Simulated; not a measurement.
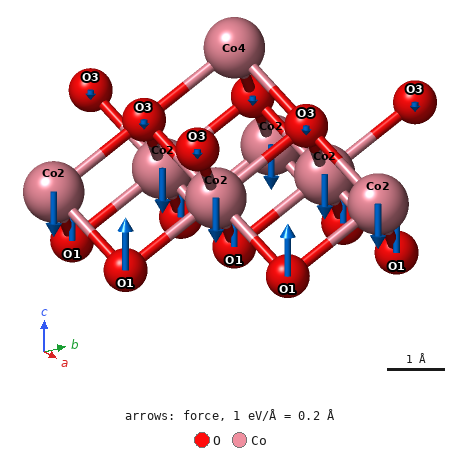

Starting geometry of a slab of composition Co₅O₆ (cut from the Fm-3m phase) with the computed forces as blue arrows. A ball-and-stick model of the atoms within 4.2 Å of the atom that moves most (axes of the 2 × 3 repeat of the cell, outlined in the plane, without the vacuum), seen slightly off an axis.

Case: (1 1 1) slab, atoms relaxed. The slab is the (1 1 1) face of CoO.

The calculation used DFT PBEsol, scalar-relativistic, plane waves, PAW. (plane-wave cutoff 420 eV; k-point mesh 12 × 12 × 1; occupations gaussian; smearing width 0.1 eV; collinear spin; dipole correction; atoms relaxed in a fixed cell; force threshold 0.02 eV/Å; at most 60 steps)

Question: Is this structure relaxed? If not, where do the atoms go?

Answer: It isn't relaxed: the largest force vector, on O atoms, is 4.78 eV/Å. The final displacements follow the starting forces only in part (cosine between the two patterns 0.82). The largest moves relative to the structure's centre, 0.34 Å, are those of O1 and O11. O1 goes along the normal (+c). Largest moves by element: O 0.34 Å, Co 0.05 Å. The cell doesn't change. Some distances before and after: O1–Co2 2.083 → 1.885 Å, O3–Co4 2.083 → 2.139 Å, Co2–O3 2.083 → 2.037 Å. Bond angles that change, for instance: O1–Co2–O1 90.0° → 102.8°, Co2–O1–Co2 90.0° → 102.8°, O1–Co2–O3 90.0° → 81.9°. After 6 geometry steps the energy has fallen by 2.201 eV per cell of the calculation. Largest force component: 4.8 eV/Å at the start, 0.0018 eV/Å at the end. The program noted that the starting moments weren't kept.

Time and hardware: the PBEsol relaxation behind this (11 atoms in its input) took 11 min on one thread of Arm Neoverse V1, with a peak memory of 0.85 GiB. Command: `dft run input.yaml --threads 1 --pin off --max-ram 2560MiB --backend cpu --events-out ev --progress --plain --runs-dir out`. The host was shared, and the program was a development build.
